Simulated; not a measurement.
HfS3: band-structure calculation (part 1 of 2)

- system: HfS3 (slab, 8 atoms in the cell)
- method: DFT PBE+D3(BJ), scalar-relativistic, plane waves, PAW, no spin polarisation

The structure derives from a Materials Project entry. It belongs to a series of runs on one base structure; here: field of +0.35 V/A along the normal, atoms held. Figures and captions count atoms from 1; the log counts them from 0 in places.

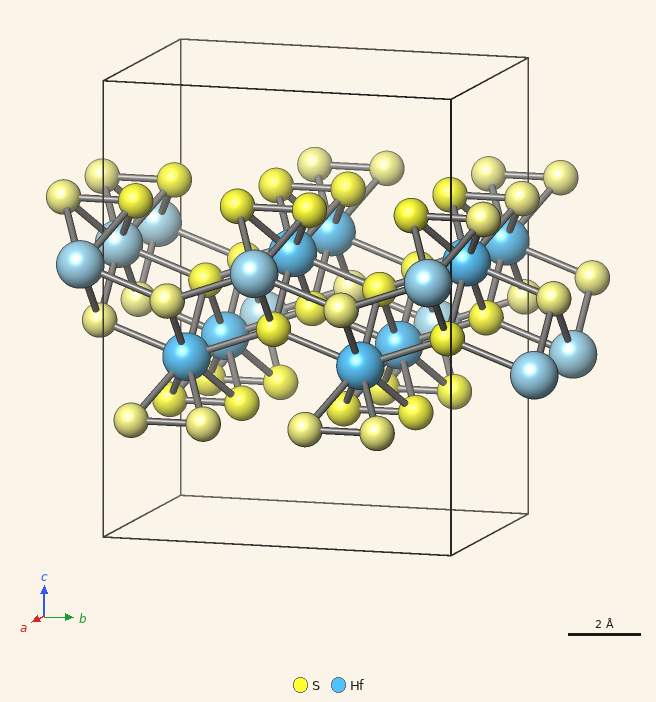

**Figure 1.** The input geometry (ball-and-stick view of the 2 × 2 repeat of the cell, with the vacuum cut short, seen slightly off an axis; neighbours outside the cell are drawn fainter). An atom can appear more than once, as a periodic image. Near neighbours in the periodic cell (some may lie outside the picture): S has 2 Hf at 2.59 Å and 1 S at 2.10 Å; Hf has 8 S at 2.58 to 2.69 Å; S has 4 Hf at 2.58 to 2.69 Å.

Summary:

- outcome: converged
- electrons treated: 88
- free energy: −36866.8866 eV
- Fermi energy: −5.379 eV
- gap on the k-point mesh: 1.05 eV
- gap on the band path: 1.04 eV
- largest force (length of the vector): 0.135 eV/Å
- hardware: 2 threads of Intel Xeon (Sapphire Rapids), 32 GiB of memory available, shared host
- wall time: 83 s (CPU time 2.7 min)
- peak memory: 1.5 GiB

Remarks:

Notes on the run: the exchange-correlation potential is rough where the density is thin. Spin–orbit coupling is left out, which matters for Hf.

The input:
```yaml
crystal:
  lattice:
    - [3.5812588009, 0.0, 0.0]
    - [0.0, 5.069570649, 0.0]
    - [0.0, 0.0, 37.797912402]
  atoms:
    - { symbol: S, position: [0.25, 0.6303663216, 0.4222768146] }
    - { symbol: S, position: [0.25, 0.2163563286, 0.4222790699] }
    - { symbol: Hf, position: [0.75, 0.4233694067, 0.46344996] }
    - { symbol: S, position: [0.75, 0.9233728531, 0.4872849672] }
    - { symbol: S, position: [0.25, 0.4233762103, 0.5127150328] }
    - { symbol: Hf, position: [0.25, 0.9233796567, 0.53655004] }
    - { symbol: S, position: [0.75, 0.1303927348, 0.5777209301] }
    - { symbol: S, position: [0.75, 0.7163827418, 0.5777231854] }
  periodic: [true, true, false]
basis:
  ecutwfc: 420
kpoints:
  mp_grid: { grid: [8, 6, 1] }
  band_path:
    path:
      - [0, 0, 0]
      - [0.5, 0, 0]
      - [0.5, 0.5, 0]
      - [0, 0.5, 0]
      - [0, 0, 0]
      - [0.5, 0.5, 0]
    npoints: 8
hamiltonian:
  xc: pbe
  dispersion: d3bj
scf:
  occupations: { method: gaussian, width: 0.02 }
output:
  forces: true
  stress: true
  eigenvalues: true
  write_density: true
  write_potential: true
  elf: true
  volumetric_format: npy
efield:
  axis: 3
  amplitude: 0.35
```

Launched with:
```bash
dft run input.yaml --threads 2 --pin off --max-ram 5120MiB --backend cpu --events-out ev --progress --plain --runs-dir out
```

The program's output:
```
Warning: at least one further symmetry operation maps every atom of the structure, as the run holds it, onto an atom to within 2.65e-5 (fractional), and is not used: no operation is sought that the atoms, as the run holds them, miss by more than 2.00e-5, twice crystal.symmetry.tolerance (1.0e-5). The run uses 2 unitary operations. The run imposes no operation that its atoms and lattice do not hold. Figures that only the operations left out would make equal are not made equal, and some can differ by far more than the structure misses those operations by: interpolated phonon frequencies and what the tetrahedron methods give by atom among them (crystal.symmetry.tolerance lists what is known). If the more symmetric structure is meant (of a frozen-density pass: in the run whose state it reads), write the positions to more decimals or symmetrise them. If the atoms are displaced on purpose, the operation is rightly left out
Engine: dft, x86_64-unknown-linux-gnu
Pseudopotentials: kind: paw
Pseudopotential: S, paw, valence charge 6, recommended cutoff 420 eV (normal), S.paw
Pseudopotential: Hf, paw, valence charge 26, recommended cutoff 420 eV (normal), Hf.paw
Functional definition: PBE
  parameter kappa = 0.804
  parameter beta = 0.06672455060314922
  exchange = pbe_x(kappa = kappa, mu = beta*pi^2/3)
  correlation = pbe_c(beta = beta)
Crystal: 8 atoms, lattice volume = 686.238 Å³
Basis set: ecut = 420 eV, 13341 PW (Γ), exchange–correlation on 48×72×512 points (8 copies of the dense FFT grid, shifted against one another)
Bands: 53, of which v1, the nominal top of the filled ones, is band 44 counted from 1 (43 counted from 0)
Symmetry: 2 space group operations
k-points: 20 of 48 (time reversal used)
Non-local potential: S, projectors of the file, l = 0: 2, l = 1: 2, l = 2: 2
Non-local potential: Hf, projectors of the file, l = 0: 3, l = 1: 2, l = 2: 2, l = 3: 3
PAW form: soft (Blöchl's): semilocal exchange-correlation on the pseudo side does not see the compensation charge
PAW one-centre angular grid: S, 110 points (default); XC on 64 Gauss nodes
PAW one-centre angular grid: Hf, 590 points (default); XC on 64 Gauss nodes
Initial density: superposition of atomic densities (neutral atoms: chi_scale 0, normalization atom, screened)
Initial wavefunctions: pseudopotential atomic-orbital guess
Functional: x = pbe(κ = 0.804, μ = 0.2195149727645171), c = pbe(β = 0.06672455060314922)
SCF iter   1: F=—  HF=-36868.302820 eV  |F-HF|=—  |Δ(HF+E_count)|=         —  Δρ=2.34e-2  dr2=5.00e0  ethr=3.10e-3  p=0.337 e·Å  V_vac-E_F(+/−)=8.43/4.73 eV  ⟨swp⟩=11.8  Hψ=6220  notcnv=0
efield: sawtooth ramp at fractional position 0.7765 (placed from the atoms, in the widest stretch of the axis that holds none; the zero of the levels goes with the place), width 0.4471; the density the first Hamiltonian is built on has a dipole p = 0.337 e·Å; `efield.dipole_correction` is off, so that where the cell repeats along the axis the dipole's images put a field D = 8.88e-2 V/Å through it; the planar-averaged density in the ramp window peaks in size at 7.3e-4 e/Å³
preconditioner: auto → Resta (q_TF=auto, 1.937 Å⁻¹)  ε∞=2.1  [insulator: Δε(μ)=1.518 eV  Ē_g=11.354 eV  σ=0.020 eV  W_gap=1.00  n_scr=74 (ndim 8)  ℏωp=12.0 eV  f_vac=0.745  D(μ)=0.00/eV (n_scr^D=0)  ε∞_Penn≈2.1  vacuum switching on, ρ_ref=9.3e-3 e/Å³]
SCF iter   2: F=—  HF=-36866.984477 eV  |F-HF|=—  |Δ(HF+E_count)|=    1.32e0  Δρ=9.56e-3  dr2=5.18e-1  ethr=3.10e-3  p=0.244 e·Å  V_vac-E_F(+/−)=8.00/3.38 eV  ⟨swp⟩=4.3  Hψ=2394  notcnv=0  defer=66
SCF iter   3: F=—  HF=-36866.914308 eV  |F-HF|=—  |Δ(HF+E_count)|=   7.02e-2  Δρ=4.65e-3  dr2=2.66e-1  ethr=5.88e-4  p=0.320 e·Å  V_vac-E_F(+/−)=7.38/3.51 eV  ⟨swp⟩=4.7  Hψ=2918  notcnv=0  defer=68
SCF iter   4: F=—  HF=-36866.898419 eV  |F-HF|=—  |Δ(HF+E_count)|=   1.59e-2  Δρ=2.06e-3  dr2=1.59e-1  ethr=3.02e-4  p=0.213 e·Å  V_vac-E_F(+/−)=7.81/2.87 eV  ⟨swp⟩=4.7  Hψ=2282  notcnv=0  defer=61
SCF iter   5: F=—  HF=-36866.886202 eV  |F-HF|=—  |Δ(HF+E_count)|=   1.22e-2  Δρ=9.33e-4  dr2=4.54e-3  ethr=1.81e-4  p=0.262 e·Å  V_vac-E_F(+/−)=7.53/3.08 eV  ⟨swp⟩=5.0  Hψ=2080  notcnv=0  defer=62
SCF iter   6: F=—  HF=-36866.886000 eV  |F-HF|=—  |Δ(HF+E_count)|=   2.02e-4  Δρ=3.36e-4  dr2=9.35e-4  ethr=5.16e-6  p=0.259 e·Å  V_vac-E_F(+/−)=7.50/3.03 eV  ⟨swp⟩=3.4  Hψ=2773  notcnv=0  defer=73
SCF iter   7: F=—  HF=-36866.886172 eV  |F-HF|=—  |Δ(HF+E_count)|=   1.72e-4  Δρ=1.43e-4  dr2=2.89e-4  ethr=1.06e-6  p=0.259 e·Å  V_vac-E_F(+/−)=7.51/3.04 eV  ⟨swp⟩=2.9  Hψ=1916  notcnv=0  defer=73
SCF iter   8: F=—  HF=-36866.886181 eV  |F-HF|=—  |Δ(HF+E_count)|=   9.35e-6  Δρ=4.34e-5  dr2=1.08e-5  ethr=3.29e-7  p=0.258 e·Å  V_vac-E_F(+/−)=7.50/3.03 eV  ⟨swp⟩=3.0  Hψ=1865  notcnv=0  defer=73
SCF iter   9: F=—  HF=-36866.886616 eV  |F-HF|=—  |Δ(HF+E_count)|=   4.35e-4  Δρ=1.59e-5  dr2=1.18e-6  ethr=1.22e-8  p=0.259 e·Å  V_vac-E_F(+/−)=7.50/3.03 eV  ⟨swp⟩=3.0  Hψ=2288  notcnv=0  defer=73
SCF iter  10: F=—  HF=-36866.886618 eV  |F-HF|=—  |Δ(HF+E_count)|=   2.13e-6  Δρ=8.35e-6  dr2=1.01e-6  ethr=1.34e-9  p=0.259 e·Å  V_vac-E_F(+/−)=7.50/3.03 eV  ⟨swp⟩=2.8  Hψ=2302  notcnv=0  defer=73
SCF iter  11: F=—  HF=-36866.886618 eV  |F-HF|=—  |Δ(HF+E_count)|=   2.83e-7  Δρ=2.79e-6  dr2=1.14e-7  ethr=1.14e-9  p=0.258 e·Å  V_vac-E_F(+/−)=7.50/3.03 eV  ⟨swp⟩=2.8  Hψ=2236  notcnv=0  defer=73
SCF iter  12: F=-36866.886618 eV  HF=-36866.886618 eV  |F-HF|=1.37e-9  |Δ(HF+E_count)|=   1.50e-8  Δρ=8.07e-7  dr2=3.87e-9  ethr=1.14e-10  p=0.259 e·Å  V_vac-E_F(+/−)=7.50/3.03 eV  ⟨swp⟩=27.5  Hψ=12126  notcnv=0
SCF 1 converged in 12 iterations: F = -36866.886618 eV  dr2 = 3.87e-9
  greatest PAW one-centre occupation: 0.998 electrons in one spin orbital (limit 2), on the Hf atom at site 2 (counted from 0), in its partial waves of l = 0
```

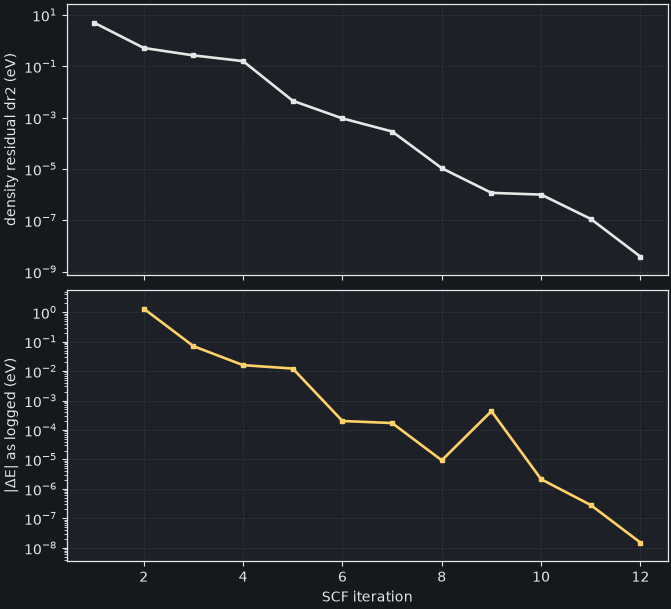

**Figure 2.** Convergence of the self-consistent field: density residual dr2 and size of the energy change against the SCF iteration. The residual falls at every step.

```
NSCF: frozen V_eff on 41 k-points
efield: sawtooth ramp at fractional position 0.7765 (kept from the solve that this one continues, or follows in the run), width 0.4471; the density the first Hamiltonian is built on has a dipole p = 0.259 e·Å; `efield.dipole_correction` is off, so that where the cell repeats along the axis the dipole's images put a field D = 6.82e-2 V/Å through it; the planar-averaged density in the ramp window peaks in size at 4.2e-8 e/Å³
WARN: The output density's exchange-correlation potential varies sharply where the density is thin. Do not read a vacuum level from v_tot or v_xc, or from such a field of the output density. On a cell that repeats whose density bears no net charge and no dipole along the vacuum's axis use v_es (v_loc + v_h of the components); under efield.dipole_correction with no amplitude use v_es + v_field, which holds any external_charges[].barrier, or the levels of the report's work_function block, which leave it out; under a non-zero efield.amplitude the vacuum is tilted and has no level; on a cell that repeats and bears such a dipole with no correction it is tilted too, and efield.dipole_correction with no amplitude gives each side of its ramp a level where efield: is served; in a cell that repeats whose density bears a net charge (total_charge, or a fill off its count) it is curved and has none; of a slab under crystal.periodic whose density bears no net charge use v_es, which has a level on each side, short of where the two are joined; of another it falls or rises all the way out and has none; of a slab beside external_charges read slab_vacuum_level instead, which it has where they leave it neutral. The grid or the basis barely resolves most such structure, and the values can differ between equally converged runs; as a rule a tighter scf.convergence.dr2_threshold does not remove it. Where the density itself ripples (under the LDA too) a higher basis.ecutwfc lessens it. The files hold the spikes' plane waves up to the density's cutoff. Files: v_tot_of_output_density and the like, and their columns of v_z.tsv (output.write_potential); v_xc_of_output_density and the like, and their columns of v_comp_z.tsv (output.write_potential_components). Measured: with its Gaussian average of σ = 0.25 Å subtracted twice, the exchange-correlation potential is over 0.1 eV at 1 of the grid points where the equally averaged density (valence and model cores) is under 1e-3 e/Å³, and 0.106 eV at the most among them, at an averaged density of 9.8e-4 e/Å³. The input density's (outcome.potential() and, of a run that writes arrays, v_tot and v_xc) is over 0.1 eV, so measured, at 1 points of its own thin density, 0.111 eV at the most. See output.write_potential in the manual, Limitations
SCF converged after 12 iterations
Free energy (F): -36866.886618 eV
Harris-Foulkes:  -36866.886618 eV  (|F-HF|=1.37e-9)
Internal energy: -36866.886618 eV  (E = F + TS)
E sigma→0 (E₀):  -36866.886618 eV
Fermi energy:    -5.379173 eV
Dipole field:    D = 0.068162 V/Å  (p = 0.258497 e·Å, saw-weighted)
Work function:   not extracted (applied field tilts the vacuum); planar V_es + V_field profile in the machine report
Levels:          The Fermi level and band energies are counted from a zero that moves with the ramp; work functions are not
--- Per-component energies (eV) ---
  E_band       = -1694.402096
  E_kinetic    = 1485.726452
  E_local      = -293076.409576  (includes V_loc(G=0)·N_el)
  E_nonlocal   = -2316.430360
  E_hartree    = 145223.982993
  E_xc         = -1183.201814
  E_vxc        = -1057.803028  (∫ρ·V_xc dr)
  E_paw        = -17454.468686  (= ΣΔE_a)
  E_vpaw       = 2822.634610  (= ΣTr[D̂ρ^β])
  E_aug_tail   = 0.000007  (compensation charges beyond the density's cutoff)
  E_efield     = -0.090474  (sawtooth field / dipole correction)
  E_vefield    = -0.090474  (∫n·V_field dr)
  E_ewald      = 130456.278344
  E_disp       = -2.273505  (pairwise vdW)
  E_smearing   = -0.000000  (= −TS)
  E_closure    = 0.000000  (closes the sum)
  Σ components = -36866.886618   (vs F -36866.886618, Δ=0.00e0)
```
